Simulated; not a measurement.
A series of calculations on TiAl₃

Part 1: Vibrations

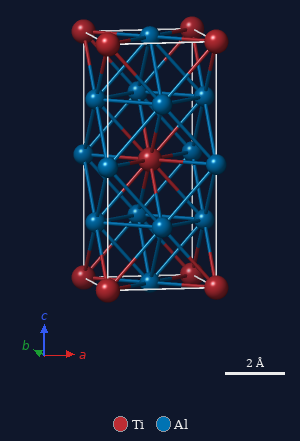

Normal modes of solid TiAl3 relaxed at 5 GPa, space group I4/mmm (No. 139), at the zone centre. Style: ball-and-stick. Shown: the conventional cell (2 times the calculation's cell), slightly off an axis. Lengths and directions refer to the drawn axes.

Method: DFT PBE, scalar-relativistic, plane waves, PAW.

The input:
```yaml
crystal:
  lattice:
    - [-1.8989573342, 1.8989573342, 4.2362958788]
    - [1.8989573342, -1.8989573342, 4.2362958788]
    - [1.8989573342, 1.8989573342, -4.2362958788]
  atoms:
    - { symbol: Ti, position: [0.0, 0.0, 0.0] }
    - { symbol: Al, position: [0.5, 0.5, 0.0] }
    - { symbol: Al, position: [0.75, 0.25, 0.5] }
    - { symbol: Al, position: [0.25, 0.75, 0.5] }
basis:
  ecutwfc: 420
kpoints:
  mp_grid: { grid: [16, 16, 16] }
hamiltonian:
  xc: pbe
scf:
  occupations: { method: fermi_dirac, width: 0.15 }
output:
  eigenvalues: true
phonons:
  method: dfpt
  eigenvectors: true
```

Command:
```bash
dft run input.yaml --threads 1 --pin off --max-ram 3072MiB --backend cpu --events-out ev --progress --plain --runs-dir out
```

The frequencies depend somewhat on the k-mesh and the smearing.

Q: Which optical modes does it have, at what frequencies, and is it stable there?

A: The calculation's cell holds 4 atoms, so there are 9 optical modes, in 6 levels. The optical modes span 2A₂u + 2E_u + B₁g + E_g. No level is unstable.

| level | symmetry | frequency (cm⁻¹) | activity |
| --- | --- | --- | --- |
| 1 | A₂u | 210 | infrared-active |
| 2 | E_u | 238 | infrared-active |
| 3 | B₁g | 271 | Raman-active |
| 4 | A₂u | 345 | infrared-active |
| 5 | E_g | 354 | Raman-active |
| 6 | E_u | 362 | infrared-active |

In this calculation the crystal has no gap, so free carriers would screen its infrared response.

The displacement patterns (one member of each degenerate set):

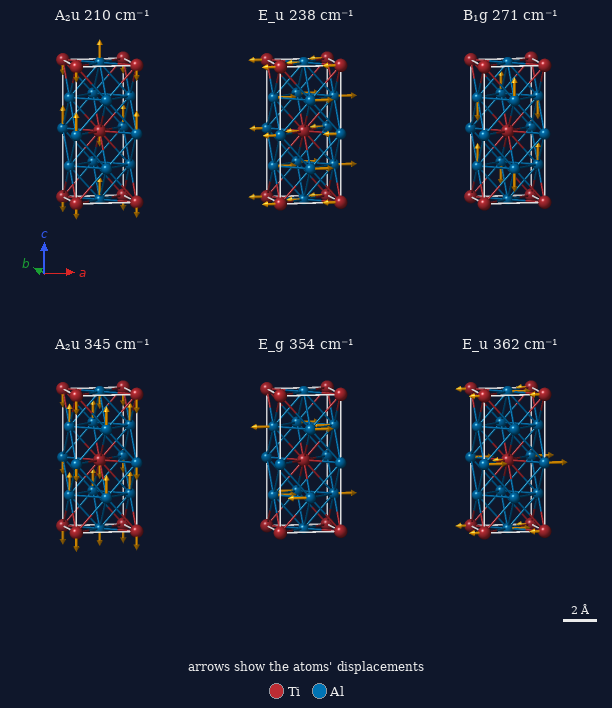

Part 2: Softest mode

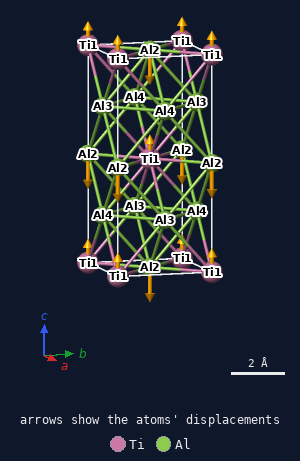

The lowest optical mode of solid TiAl$_{3}$ relaxed at 11 GPa, space group I4/mmm (No. 139), at the zone centre. Displacements are drawn as orange arrows; their common scale and sign are arbitrary. A ball-and-stick model of the conventional cell (2 times the calculation's cell), seen slightly off an axis. Lengths and directions refer to the drawn axes.

These are results of an electronic-structure code, DFT PBE, scalar-relativistic, plane waves, PAW, not measurements.

Input file:
```yaml
crystal:
  lattice:
    - [-1.8717662384, 1.8717662384, 4.1722514182]
    - [1.8717662384, -1.8717662384, 4.1722514182]
    - [1.8717662384, 1.8717662384, -4.1722514182]
  atoms:
    - { symbol: Ti, position: [0.0, 0.0, 0.0] }
    - { symbol: Al, position: [0.5, 0.5, 0.0] }
    - { symbol: Al, position: [0.75, 0.25, 0.5] }
    - { symbol: Al, position: [0.25, 0.75, 0.5] }
basis:
  ecutwfc: 420
kpoints:
  mp_grid: { grid: [16, 16, 16] }
hamiltonian:
  xc: pbe
scf:
  occupations: { method: fermi_dirac, width: 0.15 }
output:
  eigenvalues: true
phonons:
  method: dfpt
  eigenvectors: true
```

Launched with:
```bash
dft run input.yaml --threads 1 --pin off --max-ram 3072MiB --backend cpu --events-out ev --progress --plain --runs-dir out
```

The frequencies depend somewhat on the k-mesh and the smearing.

Is this crystal at a minimum with respect to the drawn distortion?

Answer. Yes: this softest mode has a real frequency, and so have all others here. That speaks for this wave vector alone: the rest of the zone isn't judged here. This is the A₂u mode at 225 cm⁻¹, the lowest optical level, infrared-active by symmetry. The Al (4d) atoms stay at rest; the Al (2b) sublattice moves against the Ti sublattice, along c; the kinetic energy is shared as Al 64 %, Ti 36 %. In this calculation the crystal has no gap, so free carriers would screen its infrared response.

Part 3: Softest mode

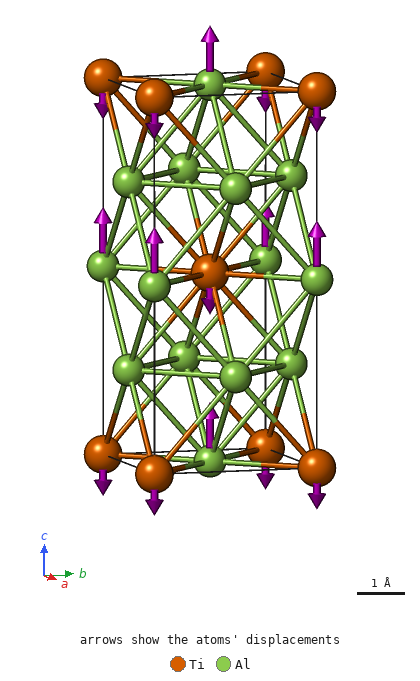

The lowest optical mode of solid TiAl₃ relaxed at 22 GPa, space group I4/mmm (No. 139), at the zone centre. The purple arrows give the relative displacements of the atoms. The picture is a ball-and-stick view of the conventional cell (2 times the calculation's cell), seen slightly off an axis. Lengths and directions refer to the drawn axes.

All numbers below come from DFT PBE, scalar-relativistic, plane waves, PAW.

The input:
```yaml
crystal:
  lattice:
    - [-1.8316124636, 1.8316124636, 4.0790918494]
    - [1.8316124636, -1.8316124636, 4.0790918494]
    - [1.8316124636, 1.8316124636, -4.0790918494]
  atoms:
    - { symbol: Ti, position: [0.0, 0.0, 0.0] }
    - { symbol: Al, position: [0.5, 0.5, 0.0] }
    - { symbol: Al, position: [0.75, 0.25, 0.5] }
    - { symbol: Al, position: [0.25, 0.75, 0.5] }
basis:
  ecutwfc: 420
kpoints:
  mp_grid: { grid: [16, 16, 16] }
hamiltonian:
  xc: pbe
scf:
  occupations: { method: fermi_dirac, width: 0.15 }
output:
  eigenvalues: true
phonons:
  method: dfpt
  eigenvectors: true
```

Run as
```bash
dft run input.yaml --threads 1 --pin off --max-ram 3072MiB --backend cpu --events-out ev --progress --plain --runs-dir out
```

The frequencies depend somewhat on the k-mesh and the smearing.

### Is this crystal at a minimum with respect to the drawn distortion?

Yes: this softest mode has a real frequency, and so have all others here. That speaks for this wave vector alone: the rest of the zone isn't judged here. This is the A₂u mode at 7.41 THz, the lowest optical level, infrared-active by symmetry. The Al (4d) atoms hardly move; the Al (2b) sublattice moves against the Ti sublattice, along c; the kinetic energy is shared as Al 63 %, Ti 37 %. In this calculation the crystal has no gap, so free carriers would screen its infrared response.

Run times: 3 timed runs behind this (PBE phonon) took 4 to 4.7 min of wall time each, on one thread of Intel Xeon Platinum 8488C (Sapphire Rapids). The hosts were shared with other jobs. The program was a development build.
